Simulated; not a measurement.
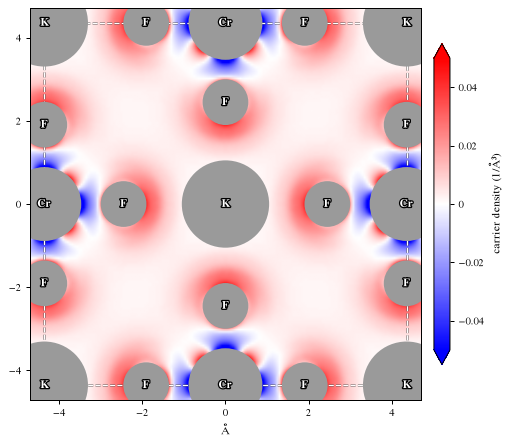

The picture shows: K$_{3}$CrF$_{6}$. Where the hole sits when 1 electron is taken from the 10-atom cell of the calculation (uniform compensating background, atoms fixed); the change of density for each carrier, counted positive where the carrier is: a map on the (100) plane of the conventional cell, with grey discs over the atomic cores. Cores are masked to 1.0 Å (K), 0.9 Å (Cr) and 0.6 Å (F).

Space group Fm-3m; spin-polarised. The cell comes from a database of computed structures, not from a measurement.

These are results of DFT PBEsol, scalar-relativistic, plane waves, PAW, not measurements.

In a PAW calculation such maps are meaningful between the atoms, not at the nuclei.

```
K Cr F
1.0
     8.71287    0.00000    0.00000
     0.00000    8.71287    0.00000
     0.00000    0.00000    8.71287
K Cr F
12 4 24
Direct
  0.25000 0.25000 0.25000
  0.75000 0.75000 0.25000
  0.75000 0.25000 0.75000
  0.25000 0.75000 0.75000
  0.75000 0.25000 0.25000
  0.25000 0.75000 0.25000
  0.25000 0.25000 0.75000
  0.75000 0.75000 0.75000
  0.50000 0.00000 0.00000
  0.00000 0.50000 0.00000
  0.00000 0.00000 0.50000
  0.50000 0.50000 0.50000
  0.00000 0.00000 0.00000
  0.50000 0.50000 0.00000
  0.50000 0.00000 0.50000
  0.00000 0.50000 0.50000
  0.21889 0.00000 0.00000
  0.71889 0.50000 0.00000
  0.71889 0.00000 0.50000
  0.21889 0.50000 0.50000
  0.78111 0.00000 0.00000
  0.28111 0.50000 0.00000
  0.28111 0.00000 0.50000
  0.78111 0.50000 0.50000
  0.00000 0.21889 0.00000
  0.50000 0.71889 0.00000
  0.50000 0.21889 0.50000
  0.00000 0.71889 0.50000
  0.50000 0.28111 0.00000
  0.00000 0.78111 0.00000
  0.00000 0.28111 0.50000
  0.50000 0.78111 0.50000
  0.00000 0.00000 0.21889
  0.50000 0.50000 0.21889
  0.50000 0.00000 0.71889
  0.00000 0.50000 0.71889
  0.50000 0.00000 0.28111
  0.00000 0.50000 0.28111
  0.00000 0.00000 0.78111
  0.50000 0.50000 0.78111
```

### Where does the doped charge go?

Summed over atomic cells sized by the Bader volumes, the hole divides as F about 65 %, Cr about 20 % and K about 15 %; the most favoured element is Cr, which fills less than 10 % of the volume.
- Over the whole cell, outside the cores, it is densest at the edge of the masked core of Cr.
- The counter-flow of charge adds up to under 0.1 e for each carrier.
- These are shares of the net change, screening included; the states that take the carrier can be more concentrated.
- This is very heavy doping, far beyond the dilute limit.
- The cell's moment goes from 3.00 to 2.00 μB.

Of two timed runs behind this (inputs of 10 atoms), the shorter took 70 s of wall time and the longer 72 s, on 2 threads of Arm Neoverse N1. Launch command: `dft run input.yaml --threads 2 --pin off --max-ram 4096MiB --backend cpu --events-out ev --progress --plain --runs-dir out`. The hosts were shared, so the times are rough. The program was a development build.
